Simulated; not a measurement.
Structure data:

```cif
data_structure
_symmetry_space_group_name_H-M 'P 1'
_symmetry_Int_Tables_number 1
_cell_length_a 3.9557
_cell_length_b 3.9557
_cell_length_c 3.7974
_cell_angle_alpha 90.000
_cell_angle_beta 90.000
_cell_angle_gamma 90.000
_cell_volume 59.42
loop_
_atom_site_label
_atom_site_type_symbol
_atom_site_fract_x
_atom_site_fract_y
_atom_site_fract_z
_atom_site_occupancy
Ti1 Ti 0.00000 0.00000 0.00000 1
Al1 Al 0.50000 0.50000 0.00000 1
Al2 Al 0.50000 0.00000 0.50000 1
Al3 Al 0.00000 0.50000 0.50000 1
```

> Interpret the file: composition, symmetry and coordination.

It has the composition TiAl₃. The atoms follow space group P4/mmm (No. 123); the Bravais lattice is primitive tetragonal. Content of the cell: 1 Ti, 3 Al (Z = 1). The neighbours of Ti are twelve Al in a cuboctahedral arrangement at 2.74 to 2.80 Å. The neighbours of Al are eight Al and four Ti in a cuboctahedral arrangement (2.74 to 2.80 Å to Al, 2.74 to 2.80 Å to Ti). The bonds build a three-dimensional framework.

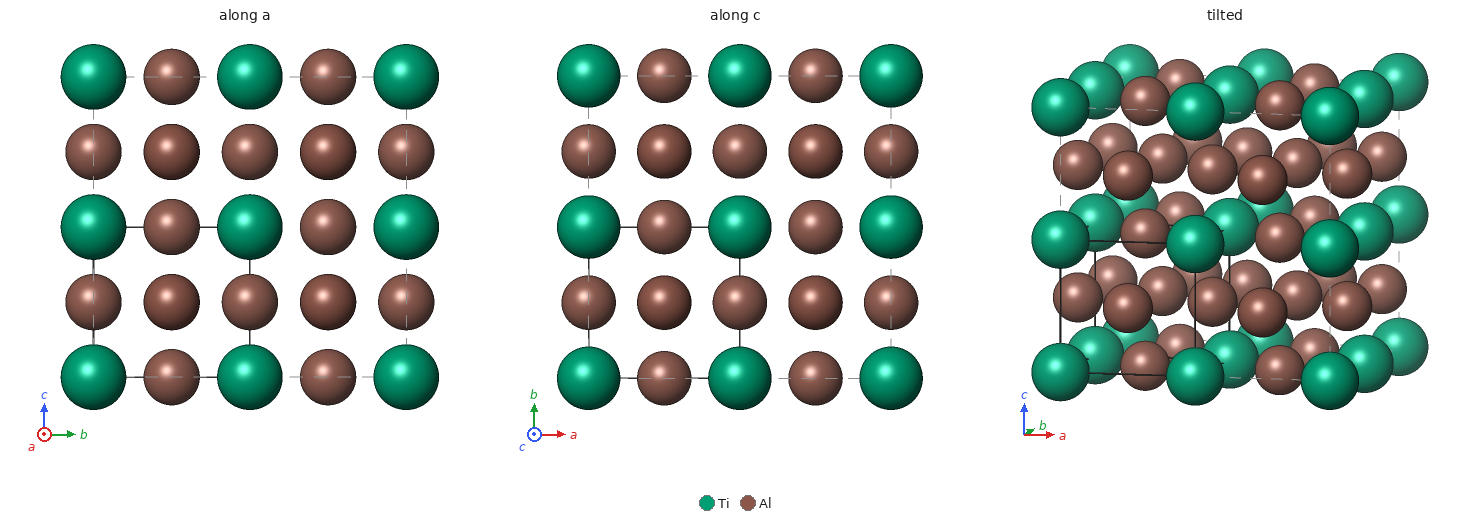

An orthographic spheres-only view of the structure, along the a axis, along the c axis and slightly off an axis. One conventional unit cell is drawn solid; the view covers 2×2×2 cells. Colours: titanium teal, aluminium brown.

It derives from a structure listed in the Materials Project. Later steps of the study changed the cell or its atoms. It went into a calculation with the program.

At this level of theory the run's own cell isn't at rest (compressed, at 5 GPa), so its distances can differ from those at equilibrium, the more so the softer the solid.

Run time: the r2SCAN single point behind this (4 atoms in its input) needed 77 s on one thread of Intel Xeon at 2.5 GHz (Skylake/Cascade Lake), with a peak memory of 0.69 GiB. Command: `dft run input.yaml --threads 1 --pin off --max-ram 2560MiB --backend cpu --events-out ev --progress --plain --runs-dir out`. The host was shared, and the program was a development build.
